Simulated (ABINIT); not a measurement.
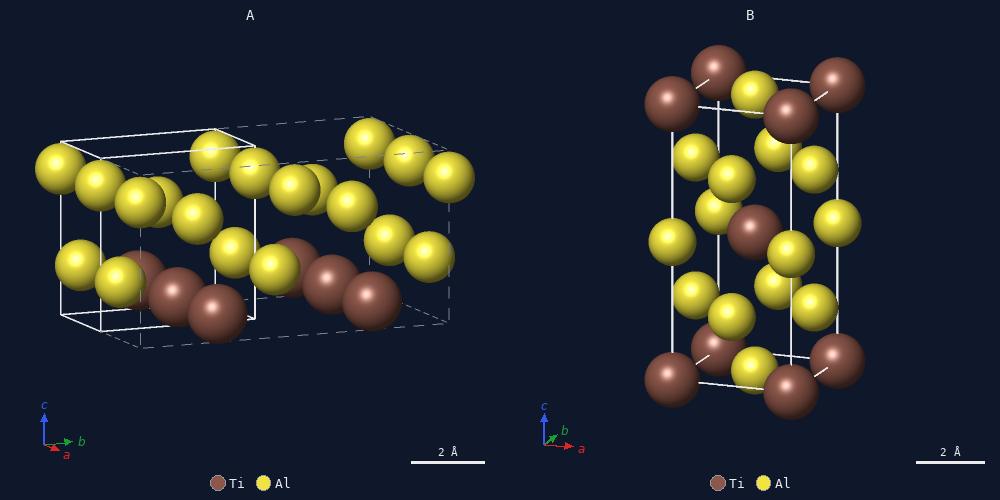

Two structures of TiAl₃, each relaxed (cell and atoms) at zero pressure; conventional cells in solid outline, small ones repeated, each panel with its own scale. Alike in all runs: ABINIT 10.8.3 (patched build); functional LDA; potentials JTH PAW LDA v2.0; cutoff 408 eV; occupations fermi-dirac, width 0.05 eV; no spin polarisation; no spin-orbit coupling.

Question: Give the type and space group of each panel.

Answer: A: 4 atoms a cell on a primitive orthorhombic lattice, Pmm2; B: 8 atoms a cell on a body-centred tetragonal lattice, I4/mmm.

Question: Rank them by energy, lowest first.

Answer: B, then A (+164 meV/atom), static energies at zero smearing.

Question: Collect the results in a table.

Answer:
| panel | space group | E − E(lowest) (meV/atom) | volume (Å³/atom) |
| --- | --- | --- | --- |
| B | I4/mmm | 0 | 15.2 |
| A | Pmm2 | 164 | 15.5 |

The starts are database entries or structure types tried for this composition, and the most stable form need not be among them.

Run times: of two timed runs behind this (LDA cell relaxation; inputs of 4 atoms), the shorter took 2 min of wall time and the longer 9.6 min, on 1 to 4 threads or MPI ranks of Intel Xeon Platinum 8259CL (Skylake/Cascade Lake) or Intel Xeon Platinum 8488C (Sapphire Rapids). The hosts were shared, so the times are rough.
